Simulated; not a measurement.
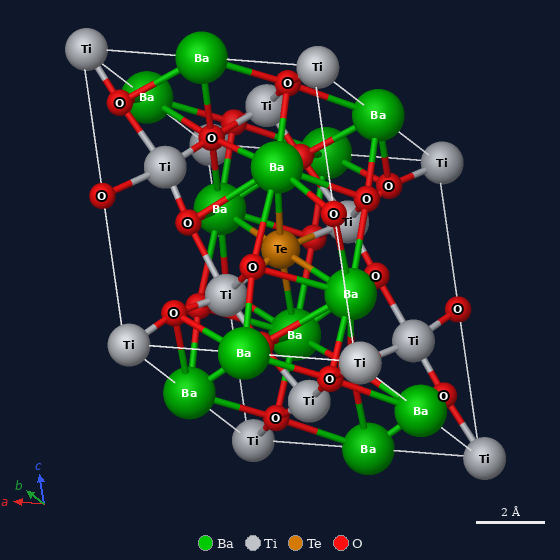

Crystal structure, ball-and-stick style, seen from a general direction. The lines enclose the supercell; boundary atoms appear with their images. The host is BaTiO3, in a cell of 30 sites, and the cell is neutral.

Question: What imperfection does the supercell contain?

Answer: Tellurium on an oxygen site (a substitutional impurity). It is bonded to four Ba and two Ti in a distorted octahedral arrangement (about 3.0 to 3.1 Å to Ba, 2.4 Å to Ti).

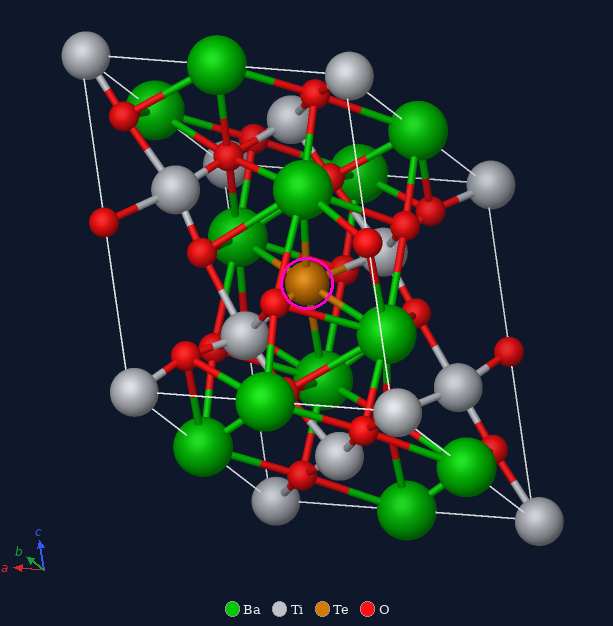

The same cell with a ring at the defect's site.

The atoms were relaxed in the host's cell with DFT PBE, scalar-relativistic, plane waves, PAW.

The PBE relaxation behind this (30 atoms in its input) took 60 s (wall time) on 8 threads of Arm Neoverse V1, with a peak memory of 1.3 GiB. The machine was shared, and the program was a development build.
